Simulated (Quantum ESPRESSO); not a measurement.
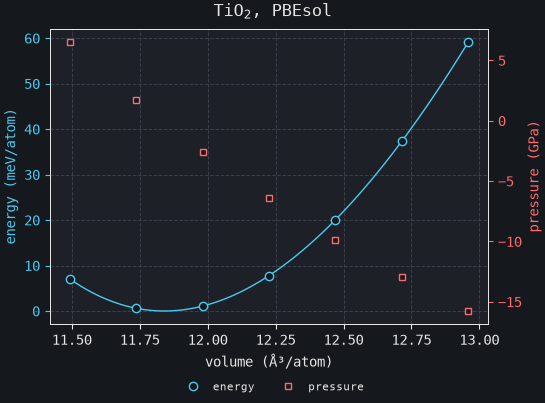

Caption: Energy and pressure against volume for TiO₂, space group C2/m (No. 12).

A third-order Birch–Murnaghan fit gives V0 = 11.84 Å³/atom, B0 = 210 GPa and B′ = 4.3. The energy is 7.05 meV/atom at volume 11.49 Å³/atom and 59.15 meV/atom at 12.96 Å³/atom; the lowest computed point is at volume 11.74 Å³/atom (0.60 meV/atom), in a single well. The pressure falls from 6.52 GPa at volume 11.49 Å³/atom to −15.76 GPa at 12.96 Å³/atom, and changes sign near 11.84 Å³/atom.

Method: plane-wave DFT, no spin polarisation; energies at scaled volumes of the given cell, shape and fractions fixed, counted from the fit's minimum, third-order Birch-Murnaghan fit (Quantum ESPRESSO 7.5). Level: PBEsol.

- k mesh: 4×4×2
- occupations: Fermi–Dirac
- smearing width: 0.05 eV
- potentials: GBRV 1.5 PBEsol
- wave cutoff: 612.3 eV
- density cutoff: 4898 eV

The given structure:
```
CELL_PARAMETERS angstrom
6.15358 -1.88347 0.00000
6.15358 1.88347 0.00000
-1.92833 0.00000 6.32897
ATOMIC_POSITIONS crystal
Ti 0.90007 0.90007 0.28960
Ti 0.19529 0.19529 0.28376
Ti 0.09993 0.09993 0.71040
Ti 0.80471 0.80471 0.71624
O 0.36193 0.36193 0.29340
O 0.26349 0.26349 0.65250
O 0.86719 0.86719 0.99529
O 0.73651 0.73651 0.34750
O 0.94165 0.94165 0.63002
O 0.13281 0.13281 0.00471
O 0.63807 0.63807 0.70660
O 0.05835 0.05835 0.36998
```

Limits of the calculation: coarse k mesh; the atomic fractions, and in a volume scan the shape, are frozen while scaling, which makes layered, chain and framework solids too stiff.

Timing: the PBEsol equation of state behind this (12 atoms in its input) took 7.7 min (wall time) on 2 MPI ranks of Intel Xeon 6975P-C (Granite Rapids). The command was `OMP_NUM_THREADS=1 mpirun -n 2 pw.x -nk 2 -in pw.in > pw.out`. The host was shared, so the time is rough.
